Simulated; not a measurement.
Structure data:

```yaml
crystal:
  lattice:
    - [5.03540, 0.00000, 0.00000]
    - [0.00000, 5.03540, 0.00000]
    - [0.00000, 0.00000, 5.03540]
  atoms:
    - { symbol: Y, position: [0.00000, 0.00000, 0.00000] }
    - { symbol: Y, position: [0.00000, 0.50000, 0.50000] }
    - { symbol: Y, position: [0.50000, 0.00000, 0.50000] }
    - { symbol: Y, position: [0.50000, 0.50000, 0.00000] }
```

Before looking at a picture, describe the arrangement of atoms.

Answer. The element is yttrium. Space group: Fm-3m (No. 225). Lattice: face-centred cubic. Prototype: face-centred cubic (Cu type). The cell holds four atoms. Y bonds to twelve Y in a cuboctahedral arrangement at 3.56 Å. The bonds build a three-dimensional framework.

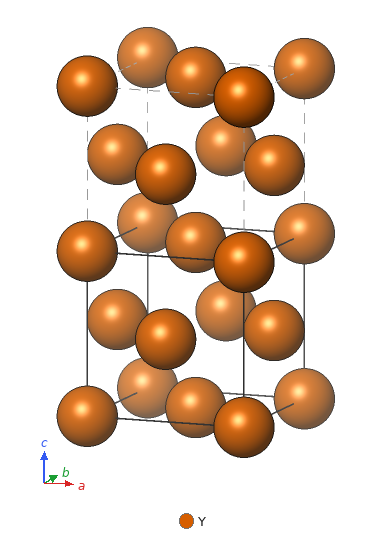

Drawn in the spheres-only manner and seen slightly off an axis. A block of 1×1×2 cells is shown, with one conventional unit cell in solid outline. Colours: yttrium orange.

The initial geometry was a structure as deposited in the Crystallography Open Database. The cell was then strained or its atoms displaced on purpose. It was run through an electronic-structure code as a DFT input.

The run behind this took 1.5 s on one thread of Intel Xeon 6975P-C (Granite Rapids), with a peak memory of 0.38 GiB. Command: `dft run input.yaml --threads 1 --pin off --max-ram 3072MiB --backend cpu --events-out ev --progress --plain --runs-dir out`. The host was shared, and the program was a development build.
